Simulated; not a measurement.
## Run report: SiO2, single-point calculation

SiO2 (27 atoms in the cell), computed with DFT PBE, scalar-relativistic, plane waves, PAW, no spin polarisation.

The structure derives from a Materials Project entry. It belongs to a series of runs on one base structure; here: the perfect crystal in a cell of 27 atoms. Figures and captions count atoms from 1; the log counts them from 0 in places.

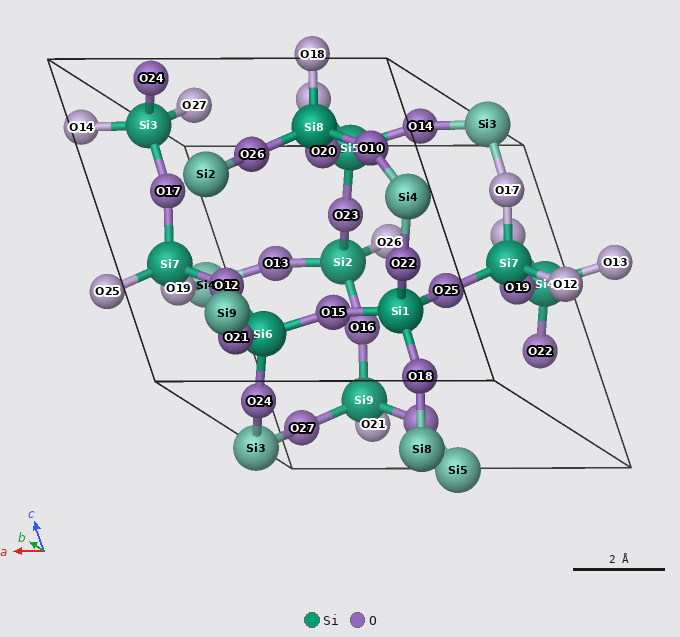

The structure as given in the input (ball-and-stick view of the cell of the calculation, seen at an oblique angle; neighbours outside the cell are drawn fainter; atoms are numbered from 1 in the order of the input). An atom can appear more than once, as a periodic image.

The input:
```yaml
crystal:
  lattice:
    - [-5.105377928, 0.0, 5.5850467967]
    - [2.552688964, -4.4213869816, 5.5850467967]
    - [2.552688964, 4.4213869816, 5.5850467967]
  atoms:
    - { symbol: Si, position: [0.2777777778, 0.7777777778, 0.2777777778] }
    - { symbol: Si, position: [0.6111111111, 0.1111111111, 0.6111111111] }
    - { symbol: Si, position: [0.9444444444, 0.4444444444, 0.9444444444] }
    - { symbol: Si, position: [0.0555555556, 0.0555555556, 0.5555555556] }
    - { symbol: Si, position: [0.3888888889, 0.3888888889, 0.8888888889] }
    - { symbol: Si, position: [0.7222222222, 0.7222222222, 0.2222222222] }
    - { symbol: Si, position: [1.0, 0.5, 0.5] }
    - { symbol: Si, position: [0.3333333333, 0.8333333333, 0.8333333333] }
    - { symbol: Si, position: [0.6666666667, 0.1666666667, 0.1666666667] }
    - { symbol: O, position: [0.1524641472, 0.9444444444, 0.7364247417] }
    - { symbol: O, position: [0.4857974806, 0.2777777778, 0.069758075] }
    - { symbol: O, position: [0.8191308139, 0.6111111111, 0.4030914083] }
    - { symbol: O, position: [0.8333333333, 0.0413530361, 0.6253136306] }
    - { symbol: O, position: [0.1666666667, 0.3746863694, 0.9586469639] }
    - { symbol: O, position: [0.5, 0.7080197028, 0.2919802972] }
    - { symbol: O, position: [0.5969085917, 0.1808691861, 0.3888888889] }
    - { symbol: O, position: [0.930241925, 0.5142025194, 0.7222222222] }
    - { symbol: O, position: [0.2635752583, 0.8475358528, 0.0555555556] }
    - { symbol: O, position: [0.069758075, 0.2777777778, 0.4857974806] }
    - { symbol: O, position: [0.4030914083, 0.6111111111, 0.8191308139] }
    - { symbol: O, position: [0.7364247417, 0.9444444444, 0.1524641472] }
    - { symbol: O, position: [0.1666666667, 0.9586469639, 0.3746863694] }
    - { symbol: O, position: [0.5, 0.2919802972, 0.7080197028] }
    - { symbol: O, position: [0.8333333333, 0.6253136306, 0.0413530361] }
    - { symbol: O, position: [0.1808691861, 0.5969085917, 0.3888888889] }
    - { symbol: O, position: [0.5142025194, 0.930241925, 0.7222222222] }
    - { symbol: O, position: [0.8475358528, 0.2635752583, 0.0555555556] }
basis:
  ecutwfc: 420
  xc_grid: 2
kpoints:
  mp_grid: { grid: [2, 2, 2], shift: [0.5, 0.5, 0.5] }
hamiltonian:
  xc: pbe
scf:
  occupations: { method: gaussian, width: 0.01 }
output:
  forces: true
  stress: true
  eigenvalues: true
```

Machine: 4 threads of Arm Neoverse V2, 24 GiB of memory available, shared host.

Run as:
```bash
dft run input.yaml --threads 4 --pin off --max-ram 10240MiB --backend cpu --events-out ev --progress --plain --runs-dir out
```

The program's output:
```
Engine: dft, aarch64-unknown-linux-gnu
Pseudopotentials: kind: paw
Pseudopotential: Si, paw, valence charge 4, recommended cutoff 420 eV (normal), Si.paw
Pseudopotential: O, paw, valence charge 6, recommended cutoff 420 eV (normal), O.paw
Functional definition: PBE
  parameter kappa = 0.804
  parameter beta = 0.06672455060314922
  exchange = pbe_x(kappa = kappa, mu = beta*pi^2/3)
  correlation = pbe_c(beta = beta)
Crystal: 27 atoms, lattice volume = 378.211 Å³
Basis set: ecut = 420 eV, 7411 PW (Γ), exchange–correlation on 108×108×108 points (8 copies of the dense FFT grid, shifted against one another)
Bands: 99, of which v1, the nominal top of the filled ones, is band 72 counted from 1 (71 counted from 0)
Symmetry: 18 space group operations
Space group: P6422 (ITA 181), of the structure as read, at distance tolerance 7.2e-5 Å
k-points: 2 of 8
Non-local potential: Si, projectors of the file, l = 0: 2, l = 1: 2, l = 2: 2
Non-local potential: O, projectors of the file, l = 0: 2, l = 1: 2, l = 2: 1
PAW form: soft (Blöchl's): semilocal exchange-correlation on the pseudo side does not see the compensation charge
PAW one-centre angular grid: Si, 110 points (default); XC on 64 Gauss nodes
PAW one-centre angular grid: O, 110 points (default); XC on 64 Gauss nodes
Initial density: superposition of atomic densities (neutral atoms: chi_scale 0, normalization atom), corrected by the library's trained network
Initial wavefunctions: pseudopotential atomic-orbital guess
Functional: x = pbe(κ = 0.804, μ = 0.2195149727645171), c = pbe(β = 0.06672455060314922)
SCF iter   1: F=—  HF=-15966.570450 eV  |F-HF|=—  |Δ(HF+E_count)|=         —  Δρ=1.64e-3  dr2=6.62e-3  ethr=1.77e-3  ⟨swp⟩=7.0  Hψ=953  notcnv=0  defer=11
preconditioner: auto → Resta (q_TF=auto, 2.323 Å⁻¹)  ε∞=2.9  [insulator: Δε(μ)=6.153 eV  Ē_g=16.560 eV  σ=0.010 eV  W_gap=1.00  n_scr=88 (ndim 8)  ℏωp=22.9 eV  f_vac=0.196  D(μ)=0.00/eV (n_scr^D=0)  ε∞_Penn≈2.9]
SCF iter   2: F=—  HF=-15966.576510 eV  |F-HF|=—  |Δ(HF+E_count)|=   6.06e-3  Δρ=5.64e-4  dr2=5.57e-4  ethr=4.60e-6  ⟨swp⟩=3.0  Hψ=409  notcnv=0  defer=38
SCF iter   3: F=—  HF=-15966.577763 eV  |F-HF|=—  |Δ(HF+E_count)|=   1.25e-3  Δρ=2.13e-4  dr2=1.15e-4  ethr=3.87e-7  ⟨swp⟩=2.0  Hψ=248  notcnv=0  defer=6
automatic band count: iteration 3 solves 83 bands in place of 99: the levels show a gap, and the empty bands left out lie too high to hold charge; the band table lists the bands solved (type scf.n_extra_bands for more)
SCF iter   4: F=—  HF=-15966.578013 eV  |F-HF|=—  |Δ(HF+E_count)|=   2.50e-4  Δρ=4.30e-5  dr2=6.12e-6  ethr=7.98e-8  ⟨swp⟩=2.0  Hψ=300  notcnv=0  defer=6
SCF iter   5: F=—  HF=-15966.577831 eV  |F-HF|=—  |Δ(HF+E_count)|=   1.82e-4  Δρ=9.92e-6  dr2=4.37e-7  ethr=4.25e-9  ⟨swp⟩=2.0  Hψ=304  notcnv=0  defer=6
SCF iter   6: F=-15966.577831 eV  HF=-15966.577831 eV  |F-HF|=1.26e-8  |Δ(HF+E_count)|=   4.35e-7  Δρ=3.01e-6  dr2=3.40e-8  ethr=6.94e-11  ⟨swp⟩=11.5  Hψ=711  notcnv=0
SCF 1 converged in 6 iterations: F = -15966.577831 eV  dr2 = 3.40e-8
  greatest PAW one-centre occupation: 0.860 electrons in one spin orbital (limit 2), on the O atom at site 20 (counted from 0), in its partial waves of l = 0
SCF converged after 6 iterations
Free energy (F): -15966.577831 eV
Harris-Foulkes:  -15966.577831 eV  (|F-HF|=1.26e-8)
Internal energy: -15966.577831 eV  (E = F + TS)
E sigma→0 (E₀):  -15966.577831 eV
Fermi energy:    4.659059 eV
--- Per-component energies (eV) ---
  E_band       = -750.791625
  E_kinetic    = 3613.742904
  E_local      = -9583.290195  (includes V_loc(G=0)·N_el)
  E_nonlocal   = 1078.256238
  E_hartree    = 3479.096367
  E_xc         = -1834.372018
  E_vxc        = -2128.679136  (∫ρ·V_xc dr)
  E_paw        = -7480.909654  (= ΣΔE_a)
  E_vpaw       = -689.060747  (= ΣTr[D̂ρ^β])
  E_aug_tail   = 0.046799  (compensation charges beyond the density's cutoff)
  E_ewald      = -5239.148272
  E_smearing   = -0.000000  (= −TS)
  E_closure    = -0.000000  (closes the sum)
  Σ components = -15966.577831   (vs F -15966.577831, Δ=0.00e0)
--- Forces (eV/Å), atoms counted from 1 ---
  atom   1  Si    -0.00000834    -0.00000482     0.00000000
  atom   2  Si    -0.00000834    -0.00000482     0.00000000
  atom   3  Si    -0.00000834    -0.00000482    -0.00000000
  atom   4  Si     0.00000834    -0.00000482     0.00000000
  atom   5  Si     0.00000834    -0.00000482     0.00000000
  atom   6  Si     0.00000834    -0.00000482    -0.00000000
  atom   7  Si     0.00000000     0.00000963    -0.00000000
  atom   8  Si    -0.00000000     0.00000963    -0.00000000
  atom   9  Si     0.00000000     0.00000963    -0.00000000
  atom  10  O     -0.00019161    -0.00011063     0.00000000
  atom  11  O     -0.00019161    -0.00011063     0.00000000
  atom  12  O     -0.00019161    -0.00011063    -0.00000000
  atom  13  O      0.00000000     0.00051926    -0.00000000
  atom  14  O      0.00000000     0.00051926    -0.00000000
  atom  15  O      0.00000000     0.00051926    -0.00000000
  atom  16  O      0.00044969    -0.00025963    -0.00000000
  atom  17  O      0.00044969    -0.00025963     0.00000000
  atom  18  O      0.00044969    -0.00025963     0.00000000
  atom  19  O     -0.00044969    -0.00025963    -0.00000000
  atom  20  O     -0.00044969    -0.00025963    -0.00000000
  atom  21  O     -0.00044969    -0.00025963    -0.00000000
  atom  22  O     -0.00000000     0.00022126     0.00000000
  atom  23  O      0.00000000     0.00022126     0.00000000
  atom  24  O      0.00000000     0.00022126     0.00000000
  atom  25  O      0.00019161    -0.00011063    -0.00000000
  atom  26  O      0.00019161    -0.00011063     0.00000000
  atom  27  O      0.00019161    -0.00011063     0.00000000
  max |Σ_I F_I| component: 9.22e-19 eV/Å
--- Stress (GPa, compression-positive) ---
        0.013133      -0.000000      -0.000000
        0.000000       0.013133      -0.000000
       -0.000000       0.000000       0.012093
  P = ⅓ Tr σ = 0.0128 GPa (0.128 kbar)
--- Band table (eV) ---
  k-point 0: bands = ["-17.5223", "-17.1479", "-17.0322", "-16.9159", "-16.7463", "-16.5993", "-16.4377", "-16.2443", "-15.7716", "-15.6444", "-15.6306", "-15.6293", "-15.6291", "-15.6245", "-15.6232", "-15.6166", "-15.6063", "-15.6045", "-7.6750", "-7.0307", "-6.4810", "-6.0343", "-5.7337", "-5.2710", "-5.1552", "-5.1455", "-4.0791", "-3.9822", "-3.9632", "-3.8871", "-3.7341", "-3.6970", "-3.4344", "-3.3984", "-3.1725", "-2.9488", "-1.5271", "-1.3539", "-1.2459", "-1.1834", "-1.1832", "-1.1419", "-1.0631", "-0.9764", "-0.8962", "-0.6961", "-0.4745", "-0.4076", "-0.3685", "-0.3063", "-0.3048", "-0.2794", "-0.2677", "-0.1317", "-0.0472", "-0.0315", "0.0663", "0.2494", "0.3172", "0.4846", "0.6674", "0.7247", "0.7253", "0.8847", "0.9425", "1.1359", "1.1444", "1.1656", "1.1807", "1.5239", "1.5601", "1.5760", "7.7421", "9.8372", "9.9910", "10.0318", "10.1930", "10.2381", "10.5690", "10.6723", "10.7067", "11.0497", "11.1941"]
  k-point 1: bands = ["-17.4151", "-17.2185", "-17.1817", "-16.9437", "-16.7567", "-16.5336", "-16.2342", "-16.1807", "-15.9649", "-15.6322", "-15.6317", "-15.6293", "-15.6279", "-15.6236", "-15.6204", "-15.6194", "-15.6126", "-15.6047", "-7.3746", "-6.9980", "-6.9005", "-6.2202", "-5.8753", "-5.3825", "-4.8487", "-4.7106", "-4.1996", "-3.9384", "-3.9277", "-3.8648", "-3.7172", "-3.6812", "-3.5195", "-3.2340", "-3.2155", "-3.1894", "-1.4173", "-1.3907", "-1.3880", "-1.3823", "-1.2423", "-1.1521", "-0.8611", "-0.8403", "-0.7952", "-0.6640", "-0.6193", "-0.5692", "-0.4689", "-0.4518", "-0.4467", "-0.1600", "-0.1223", "-0.0359", "-0.0033", "0.0681", "0.2382", "0.2646", "0.3823", "0.4769", "0.5002", "0.6916", "0.7516", "0.8092", "0.9227", "1.0847", "1.2076", "1.2702", "1.3041", "1.4648", "1.4913", "1.5128", "8.2751", "9.2154", "9.4942", "9.9909", "10.2140", "10.4365", "10.5758", "10.8125", "10.8947", "10.9168", "11.1346"]
```

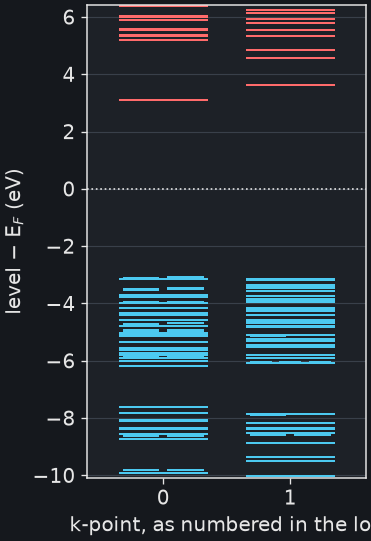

Kohn–Sham levels near the Fermi level (dotted) at the few k-points that the log prints; levels within 0.02 eV of each other stand side by side. Among these points the highest filled and lowest empty levels are 6.17 eV apart, which is the gap on the mesh.

Key numbers:

| quantity | value |
| --- | --- |
| outcome | converged |
| space group (tolerance 0.01 Å) | P6₄22 (181) |
| electrons treated | 144 |
| free energy | −15966.5778 eV |
| Fermi energy | 4.659 eV |
| gap on the k-point mesh | 6.17 eV |
| pressure | 0.01 GPa |
| largest force (length of the vector) | 0.001 eV/Å |
| wall time | 1.9 s (CPU time 7.2 s) |
| peak memory | 0.65 GiB |
